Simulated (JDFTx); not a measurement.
**A series of single points on ZrB**

System: ZrB (2 atoms in the cell).
Method: Kohn-Sham DFT of a periodic cell, PBE, PseudoDojo-SR-PBE-0.5-standard, no spin polarisation (JDFTx 1.7.0 (patched build)).

The 7 runs differ only in the geometry, by an even scaling of the cell at fixed fractional positions. The structure derives from an entry of the Crystallography Open Database.

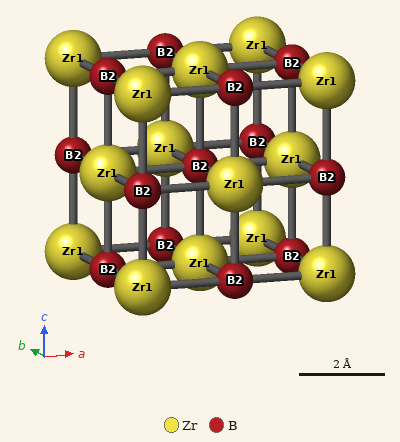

Figure 1. The structure of run 4 (ball-and-stick view of the cell 4 times as large as that of the calculation, set on its symmetry axes, seen slightly off an axis; atoms are numbered from 1 in the order of the input).

### Input of run 4
```
lattice \
    0.0000000000     4.3936132398     4.3936132398 \
    4.3936132398     0.0000000000     4.3936132398 \
    4.3936132398     4.3936132398     0.0000000000
coords-type Lattice
ion Zr     0.0000000000     0.0000000000     0.0000000000 1
ion B      0.5000000000     0.5000000000     0.5000000000 1

ion-species pseudo/Zr.upf
ion-species pseudo/B.upf
elec-cutoff 38
elec-ex-corr gga-PBE
kpoint-folding 10 10 10
elec-smearing Fermi 0.0018374661
elec-n-bands 13
electronic-SCF nIterations 100 energyDiffThreshold 1e-08
electronic-minimize nIterations 30 energyDiffThreshold 1e-7
forces-output-coords Cartesian

dump-name run.$VAR
dump End Ecomponents EigStats BandEigs Kpoints Forces Stress
```

Command:
```bash
jdftx -c 1 -i ZrB.in -o ZrB.out
```

Lattice vectors (Å) and fractional positions of run 4:
```
   0.000000    2.325000    2.325000
   2.325000    0.000000    2.325000
   2.325000    2.325000    0.000000
Zr  0.000000  0.000000  0.000000
B   0.500000  0.500000  0.500000
```

Run 5 differs from it as follows:
```diff
-    0.0000000000     4.3936132398     4.3936132398 \
-    4.3936132398     0.0000000000     4.3936132398 \
-    4.3936132398     4.3936132398     0.0000000000
+    0.0000000000     4.4227108641     4.4227108641 \
+    4.4227108641     0.0000000000     4.4227108641 \
+    4.4227108641     4.4227108641     0.0000000000
```

### Results, with one run withheld

```tsv
run	volume per atom (Å³)	free energy per atom, from the lowest run given (meV)	pressure (GPa)
1	11.814	333.00	53.97
2	12.065	253.84	46.98
3	12.317	185.21	40.53
4	12.568	126.28	34.61
5	12.819	?	?
6	13.071	34.38	24.20
7	13.322	0.00	19.63
```

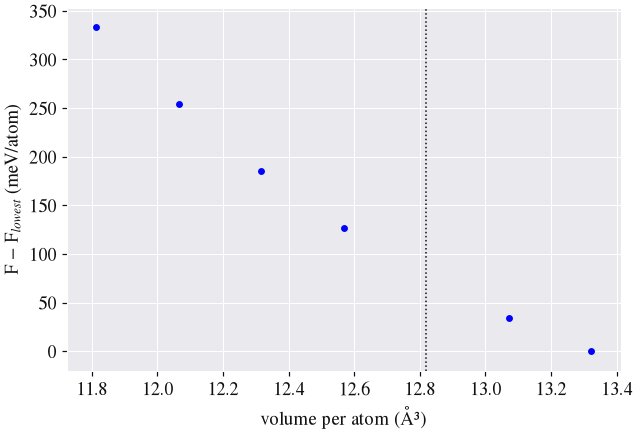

Figure 2. Free energy per atom of the runs given; the dotted line marks run 5.

What should run 5 give?

A cubic polynomial in V^(−2/3) (the Birch–Murnaghan form), fitted to the 6 runs given, misses them by at most 0.08 meV per atom. With x = V^(−2/3) − 0.18559 Å⁻², it reads F = 139.67 + 22718 x + 5.7977e+05 x² − 2.569e+05 x³ (meV per atom). At run 5 it gives 76.37 meV per atom, and the run itself gives 76.25. The slope of the fit gives a pressure −dF/dV of 29.22 GPa there, and the run prints 29.18 GPa. The fit has no minimum inside this range.

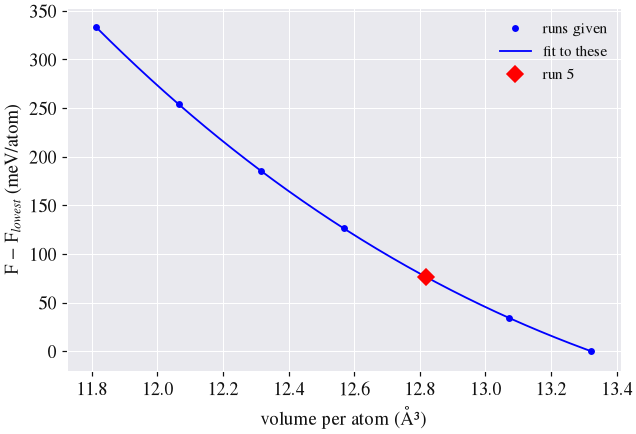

Figure 3. The fit and the withheld run.

### Some lines of the output (run 5)
```
[...]
unit cell volume = 173.02
     Etot =      -50.2333375491530774
        F =      -50.2336746514503218
	HOMO-LUMO gap: +0.001571
	Optical gap  : +0.017661 at state 31 ( [ +0.100000 +0.200000 +0.300000 ] spin 0 )
```

Time and hardware: 7 timed runs behind this (PBE equation of state; inputs of 2 atoms) took 30 to 38 s of wall time each (median 32 s), on one thread of Intel Xeon Platinum 8488C (Sapphire Rapids). The hosts were shared with other jobs, which can slow a run.
